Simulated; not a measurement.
```cif
data_structure
_symmetry_space_group_name_H-M 'P 1'
_symmetry_Int_Tables_number 1
_cell_length_a 3.0791
_cell_length_b 3.0791
_cell_length_c 18.8346
_cell_angle_alpha 90.000
_cell_angle_beta 90.000
_cell_angle_gamma 120.000
_cell_volume 154.64
loop_
_atom_site_label
_atom_site_type_symbol
_atom_site_fract_x
_atom_site_fract_y
_atom_site_fract_z
_atom_site_occupancy
Fe1 Fe 0.33333 0.66667 0.16667 1
Fe2 Fe 0.00000 0.00000 0.50000 1
Fe3 Fe 0.66667 0.33333 0.83333 1
Ag1 Ag 0.00000 0.00000 0.00000 1
Ag2 Ag 0.66667 0.33333 0.33333 1
Ag3 Ag 0.33333 0.66667 0.66667 1
O1 O 0.00000 0.00000 0.11120 1
O2 O 0.66667 0.33333 0.44453 1
O3 O 0.33333 0.66667 0.77787 1
O4 O 0.66667 0.33333 0.22213 1
O5 O 0.33333 0.66667 0.55547 1
O6 O 0.00000 0.00000 0.88880 1
```

Space group R-3m; not relaxed (largest force 1.9 eV/Å); computed pressure about −29 GPa in this cell; computed without spin polarisation.

All numbers below come from DFT, LDA, PAW with the program's default frozen-core files, scalar-relativistic.

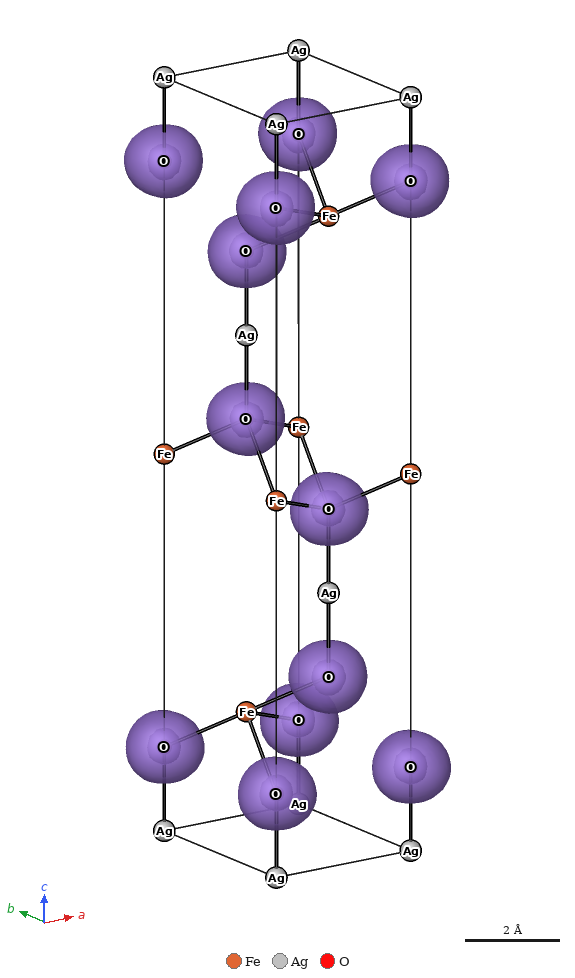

FeAgO$_{2}$. Isosurface of the electron localisation function at 0.7 (purple), seen at an oblique angle. Only the valence region is drawn (cores and ρ < 0.01 e/Å³ removed). Sticks mark near contacts.

Core electrons are frozen (PAW), and the valence fields are smoothed inside the atomic spheres.

What do the ELF domains correspond to?

At this value the surface marks out six regions wrapped around O (the valence shell of each), counted in one cell of 12 atoms. Any copies at cell faces, edges or corners count once.

Values along some short contacts:
Fe–O (2.06 Å): the ELF peaks at about 0.85 in the valence shell of O, 0.7 Å from its nucleus, and is about 0.20 at the midpoint (no shared electron pair shows on this line). Ag–O (2.09 Å): the ELF peaks at about 0.85 in the valence shell of O, 0.6 Å from its nucleus, and drops to about 0.15 between the two atoms (no localised pair shows between them).

Metal or insulator at this level of theory?

It has no gap at the Fermi level in this calculation; for some compounds with open d or f shells that is a failure of the functional, or of the magnetic order tried, and not a property.

The run behind this (4 atoms in its input) took 8.2 s of wall time on 2 threads of Arm Neoverse V1, with a peak memory of 0.45 GiB. The command was `dft run input.yaml --threads 2 --pin off --max-ram 6144MiB --backend cpu --events-out ev --progress --plain --runs-dir out`. The host was shared, so the time is rough. The program was a development build.
